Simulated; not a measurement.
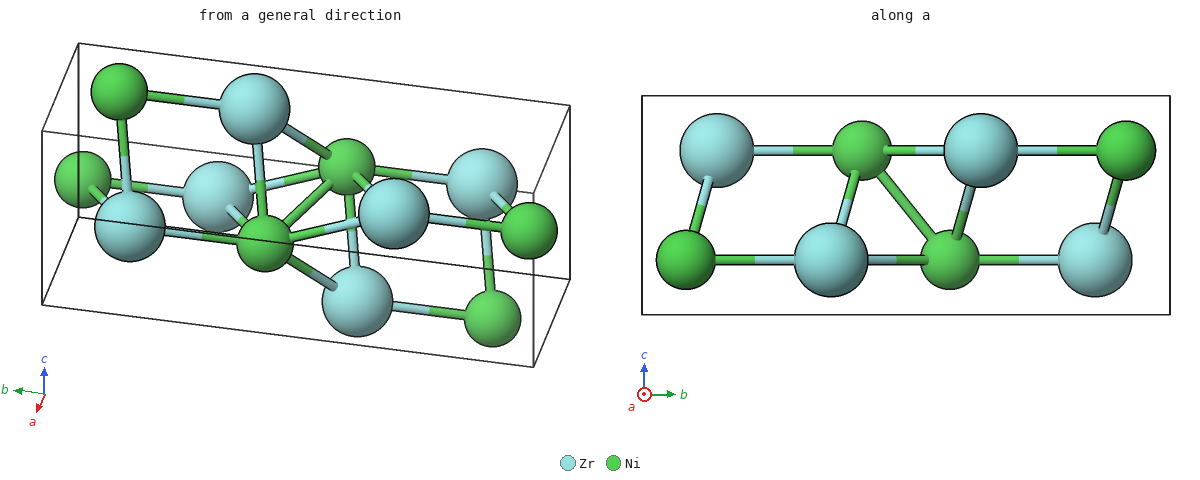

This ball-and-stick model is shown from a general direction and along the a axis. The edges of the conventional unit cell are marked.

The cell is given by a = 3.06 Å, b = 9.47 Å, c = 3.92 Å, α = 90.00°, β = 90.00°, γ = 90.00°.

The bonds drawn are Ni–Ni up to 2.82 Å, Ni–Zr up to 2.85 Å (cut-off distances).

> Find the formula by counting the atoms in the cell.

ZrNi. The cell holds 4 Zr, 4 Ni, counting shared atoms by their share.

> Which of the Bravais lattices applies?

Base-centred orthorhombic.

> Determine the space group.

Cmcm (No. 63), with Zr on 4c and Ni on 4c.

> How do the bonded atoms link up through the crystal?

The bonds build a three-dimensional framework.

The starting point was a structure based on an entry of the Crystallography Open Database. It was relaxed at fixed volume with DFT PBEsol, scalar-relativistic, plane waves, PAW.

At this level of theory the run's own cell isn't at rest (compressed, at 25 GPa), so its distances can differ from those at equilibrium, the more so the softer the solid.

The PBEsol fixed-volume relaxation behind this (4 atoms in its input) took 3.9 min on one thread of Arm Neoverse V1, with a peak memory of 0.78 GiB. Command: `dft run input.yaml --threads 1 --pin off --max-ram 2560MiB --backend cpu --events-out ev --progress --plain --runs-dir out`. The host was shared, and the program was a development build.
